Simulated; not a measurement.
System: ZrS (slab).

Input

```
crystal:
  lattice:
    - [3.6971220901, 0.0, 0.0]
    - [-1.8485610451, 3.2018016509, 0.0]
    - [0.0, 0.0, 25.5654064105]
  atoms:
    - { symbol: S, position: [0.3333333333, 0.6666666667, 0.2933651779] }
    - { symbol: Zr, position: [0.6666666667, 0.3333333333, 0.3524036985] }
    - { symbol: S, position: [0.0, 0.0, 0.4114422191] }
    - { symbol: Zr, position: [0.3333333333, 0.6666666667, 0.4704807397] }
    - { symbol: S, position: [0.6666666667, 0.3333333333, 0.5295192603] }
    - { symbol: Zr, position: [0.0, 0.0, 0.5885577809] }
    - { symbol: S, position: [0.3333333333, 0.6666666667, 0.6475963015] }
    - { symbol: Zr, position: [0.6666666667, 0.3333333333, 0.7066348221] }
basis:
  ecutwfc: 420
kpoints:
  mp_grid: { grid: [12, 12, 1] }
hamiltonian:
  xc: pbe
scf:
  occupations: { method: gaussian, width: 0.1 }
output:
  forces: true
  stress: true
  eigenvalues: true
  write_density: true
  write_potential: true
  elf: true
  volumetric_format: npy
efield:
  axis: 3
  dipole_correction: true
  ramp_width: 0.04
```

Command:

```sh
dft run input.yaml --threads 1 --pin off --max-ram 2560MiB --backend cpu --events-out ev --progress --plain --runs-dir out
```

Not relaxed (largest force component 1.4 eV/Å).

Method: DFT PBE, scalar-relativistic, plane waves, PAW.

What will maps of the valence pseudo-density and electron localisation function show?

Zr–S (2.61 Å): ρ at the midpoint is about 0.4 e/Å³; the ELF peaks at about 0.85 in the valence shell of S, 0.8 Å from its nucleus, and is about 0.40 at the midpoint.

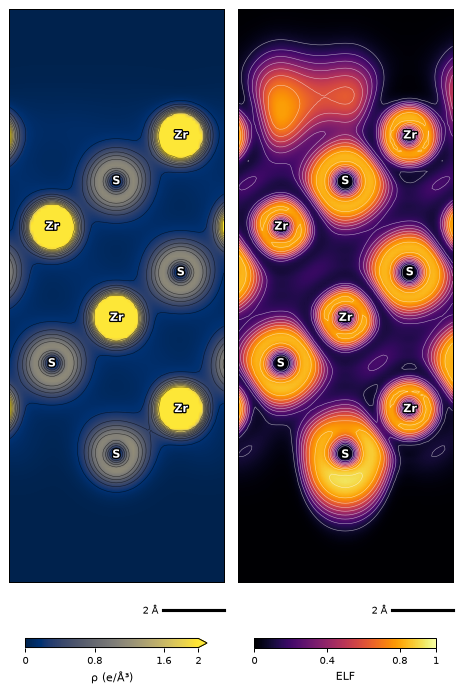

Computed valence pseudo-density and electron localisation function on the (110) plane of the calculation cell, a cut from vacuum to vacuum, in this order. 

The density is the valence pseudo-density of a PAW calculation; it isn't the true density close to the nuclei.

Timing: the PBE single point behind this (8 atoms in its input) took 30 s (wall time) on one thread of Intel Xeon Platinum 8259CL (Skylake/Cascade Lake), with a peak memory of 0.61 GiB. The host was shared with other jobs. The program was a development build.
